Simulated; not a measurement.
# Single-point calculation, with input and output: Al13N12 (part 1 of 3)

Al13N12 (slab, 25 atoms in the cell), computed with DFT, PBE, dispersion d3bj, plane waves, PAW, spin-polarised.

The structure derives from an entry of the Crystallography Open Database. Some settings of this run were made unusual or wrong on purpose.

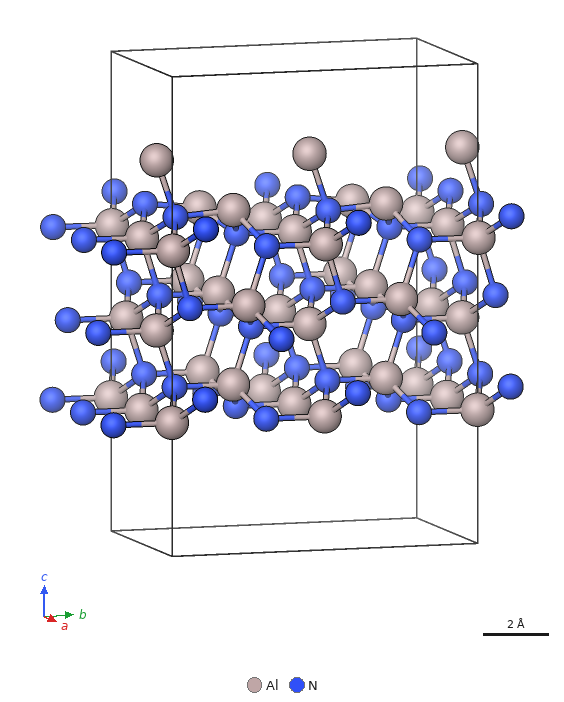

*The structure as given in the input (ball-and-stick view of the 1 × 2 repeat of the cell, with the vacuum cut short, seen slightly off an axis; bonded neighbours outside the cell are drawn too). An atom can appear more than once, as a periodic image.*

**Outcome**

| quantity | value |
| --- | --- |
| outcome | converged |
| electrons treated | 99 |
| free energy | −11623.6060 eV |
| Fermi energy | 0.648 eV |
| gap on the k-point mesh | none (metallic) |
| net moment of the cell | 0.00 μB |
| integrated absolute moment | 0.00 μB |
| largest force (length of the vector) | 2.537 eV/Å |
| hardware | 4 threads of Intel Xeon (Granite Rapids), 32 GiB of memory available, shared host |
| wall time | 68 s (CPU time 4.2 min) |
| peak memory | 2.1 GiB |

**Notes**

A setting was made wrong on purpose: an extremely tight threshold (`scf.convergence.dr2_threshold`). The threshold was met all the same, at the cost of more iterations. The program warns: no lower state was ruled out.

**Input**
```yaml
crystal:
  lattice:
    - [6.2188310381, 0.0, 0.0]
    - [0.0, 4.97878456, 0.0]
    - [0.0, 0.0, 25.2832766044]
  atoms:
    - { symbol: Al, position: [0.5, 0.9984424904, 0.3361906027] }
    - { symbol: Al, position: [0.0, 0.9984424904, 0.3361906027] }
    - { symbol: "N", position: [0.5, 0.6165575096, 0.3361906027] }
    - { symbol: "N", position: [0.0, 0.6165575096, 0.3361906027] }
    - { symbol: Al, position: [0.75, 0.4984424904, 0.3716927632] }
    - { symbol: Al, position: [0.25, 0.4984424904, 0.3716927632] }
    - { symbol: "N", position: [0.75, 0.1165575096, 0.3716927632] }
    - { symbol: "N", position: [0.25, 0.1165575096, 0.3716927632] }
    - { symbol: Al, position: [0.75, 0.9984424904, 0.4426970842] }
    - { symbol: Al, position: [0.25, 0.9984424904, 0.4426970842] }
    - { symbol: "N", position: [0.75, 0.6165575096, 0.4426970842] }
    - { symbol: "N", position: [0.25, 0.6165575096, 0.4426970842] }
    - { symbol: Al, position: [-0.0019208705, 0.4991138014, 0.4773651477] }
    - { symbol: Al, position: [0.5019208705, 0.4991138014, 0.4773651477] }
    - { symbol: "N", position: [-0.0004882076, 0.1175728535, 0.4772320459] }
    - { symbol: "N", position: [0.5004882076, 0.1175728535, 0.4772320459] }
    - { symbol: Al, position: [0.0042774945, 1.0036434717, 0.5493983365] }
    - { symbol: Al, position: [0.4957225055, 1.0036434717, 0.5493983365] }
    - { symbol: "N", position: [-0.0027746523, 0.6215746466, 0.5500019273] }
    - { symbol: "N", position: [0.5027746523, 0.6215746466, 0.5500019273] }
    - { symbol: Al, position: [0.25, 0.4786007606, 0.5754207036] }
    - { symbol: Al, position: [0.75, 0.5005796958, 0.5877432627] }
    - { symbol: "N", position: [0.25, 0.1218945505, 0.5827804652] }
    - { symbol: "N", position: [0.75, 0.1224820088, 0.5822936792] }
    - { symbol: Al, position: [0.75, -0.0004575056, 0.6535085428], spin: 1.0 }
basis:
  ecutwfc: 420
kpoints:
  mp_grid: { grid: [5, 6, 1] }
hamiltonian:
  xc: pbe
  dispersion: d3bj
scf:
  occupations: { method: gaussian, width: 0.05 }
  convergence: { dr2_threshold: 1.0e-20 }
  max_iter: 50
output:
  forces: true
  eigenvalues: true
magnetization:
  spin_polarized: true
efield:
  axis: 3
  dipole_correction: true
  ramp_width: 0.04
```

Launch command:
```bash
dft run input.yaml --threads 4 --pin off --max-ram 10240MiB --backend cpu --events-out ev --progress --plain --runs-dir out
```

**The program's output**
```
Engine: dft, x86_64-unknown-linux-gnu
Pseudopotentials: kind: paw
Pseudopotential: Al, paw, valence charge 3, recommended cutoff 420 eV (normal), Al.paw
Pseudopotential: N, paw, valence charge 5, recommended cutoff 420 eV (normal), N.paw
Functional definition: PBE
  parameter kappa = 0.804
  parameter beta = 0.06672455060314922
  exchange = pbe_x(kappa = kappa, mu = beta*pi^2/3)
  correlation = pbe_c(beta = beta)
Crystal: 25 atoms, lattice volume = 782.826 Å³
Basis set: ecut = 420 eV, 15353 PW (Γ), exchange–correlation on 90×72×360 points (8 copies of the dense FFT grid, shifted against one another)
Bands: 75, of which v1, the nominal top of the filled ones, is band 50 counted from 1 (49 counted from 0)
Symmetry: 2 space group operations
k-points: 12 of 30 (time reversal used)
Non-local potential: Al, projectors of the file, l = 0: 2, l = 1: 2, l = 2: 1
Non-local potential: N, projectors of the file, l = 0: 2, l = 1: 2, l = 2: 1
PAW form: soft (Blöchl's): semilocal exchange-correlation on the pseudo side does not see the compensation charge
PAW one-centre angular grid: Al, 110 points (default); XC on 64 Gauss nodes
PAW one-centre angular grid: N, 110 points (default); XC on 64 Gauss nodes
Initial density: superposition of atomic densities (neutral atoms: chi_scale 0, normalization atom)
Starting moments: Σ|m| = 1 μB on 1 of 25 sites
Initial wavefunctions: pseudopotential atomic-orbital guess
Functional: x = pbe(κ = 0.804, μ = 0.2195149727645171), c = pbe(β = 0.06672455060314922)
```
